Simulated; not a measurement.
Consider this structure.

```cif
data_structure
_symmetry_space_group_name_H-M 'P 1'
_symmetry_Int_Tables_number 1
_cell_length_a 3.3127
_cell_length_b 3.3127
_cell_length_c 4.4018
_cell_angle_alpha 90.000
_cell_angle_beta 90.000
_cell_angle_gamma 90.000
_cell_volume 48.31
loop_
_atom_site_label
_atom_site_type_symbol
_atom_site_fract_x
_atom_site_fract_y
_atom_site_fract_z
_atom_site_occupancy
Ga1 Ga 0.00000 0.00000 0.00000 1
N1 N 0.00000 0.50000 0.75000 1
Ga2 Ga 0.50000 0.50000 0.50000 1
N2 N 0.50000 0.00000 0.25000 1
```

Describe what this structure looks like.

Answer. Its composition is GaN. Space group: I-4m2 (No. 119). Lattice: body-centred tetragonal. In the cell are 2 Ga, 2 N, which makes 2 formula units. Each Ga atom is coordinated by four N in a tetrahedral arrangement at 1.99 Å. N is linked to four Ga in a tetrahedral arrangement at 1.99 Å. The bonds build a three-dimensional framework.

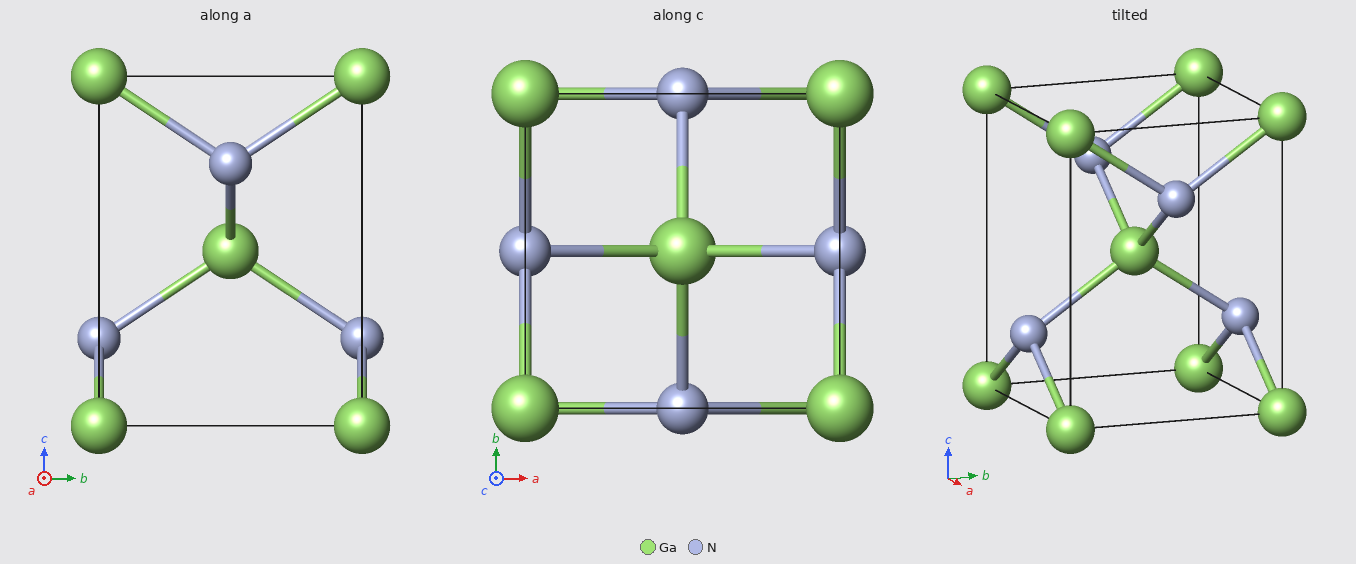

Structure drawing (ball-and-stick), viewed along the a axis, along the c axis and slightly off an axis. Atoms at the boundary of the conventional unit cell (the box) are drawn once for each face, edge or corner they touch. Colours: gallium green, nitrogen light blue.

The model was built from a structure listed in the Materials Project. Later steps of the study changed the cell or its atoms. It went into a calculation with the program.

At this level of theory the cell isn't at rest (stretched, at -4 GPa), so its distances can differ from those at equilibrium, the more so the softer the solid.

Timing: the run behind this (4 atoms in its input) took 3.7 s (wall time) on one thread of AMD EPYC 9R45 (Zen 5), with a peak memory of 0.42 GiB. Command: `dft run input.yaml --threads 1 --pin off --max-ram 2560MiB --backend cpu --events-out ev --progress --plain --runs-dir out`. The host was shared, so the time is rough. The program was a development build.
